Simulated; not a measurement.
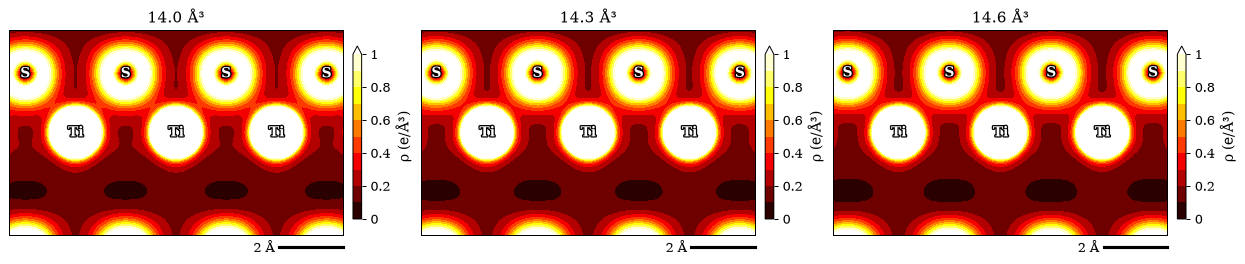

TiS. The valence pseudo-density of cells scaled evenly to different volumes (given per atom above each panel), on the (110) plane of each (indices in the axes of the cell below), at one length scale and on one colour scale.

A structure from a database of computed crystals, not necessarily the ambient phase.

Theory: Kohn-Sham DFT of a periodic cell, LDA, built-in PAW.

Core electrons are frozen (PAW), and the valence fields are smoothed inside the atomic spheres.

The largest cell:

```cif
data_structure
_symmetry_space_group_name_H-M 'P 1'
_symmetry_Int_Tables_number 1
_cell_length_a 3.3102
_cell_length_b 3.3102
_cell_length_c 3.2594
_cell_angle_alpha 90.000
_cell_angle_beta 90.000
_cell_angle_gamma 120.000
_cell_volume 30.93
loop_
_atom_site_label
_atom_site_type_symbol
_atom_site_fract_x
_atom_site_fract_y
_atom_site_fract_z
_atom_site_occupancy
Ti1 Ti 0.66667 0.33333 0.00000 1
S1 S 0.00000 0.00000 0.50000 1
```

| volume (Å³/atom) | Ti–S contact in the plane (Å) | ρ at its midpoint (e/Å³) | pressure (GPa) | 
| --- | --- | --- | --- |
| 13.98 | 2.428 | 0.425 | 0.0 | 
| 14.27 | 2.445 | 0.413 | −3.4 | 
| 14.57 | 2.462 | 0.400 | −6.5 | 
| 15.17 | 2.495 | ? | ? | 
| 15.46 | 2.512 | 0.367 | −13.7 | 

> Estimate the missing row, and compare with the calculation.

Over the known rows ln ρ falls by 1.75 per Å of Ti–S distance (a least-squares line), which gives 0.378 e/Å³ at 2.495 Å; the calculation gives 0.378 e/Å³. For the pressure, a straight line in volume between the neighbouring rows gives −11.4 GPa; the calculation gives −11.6.

Timing: 5 timed runs behind this (LDA single point; inputs of 2 atoms) took 1.4 to 1.6 s of wall time each (median 1.5 s), on 2 threads of Arm Neoverse V2. Launch command: `dft run input.yaml --threads 2 --pin off --max-ram 5632MiB --backend cpu --events-out ev --progress --plain --runs-dir out`. The hosts were shared, so the times are rough. The program was a development build.
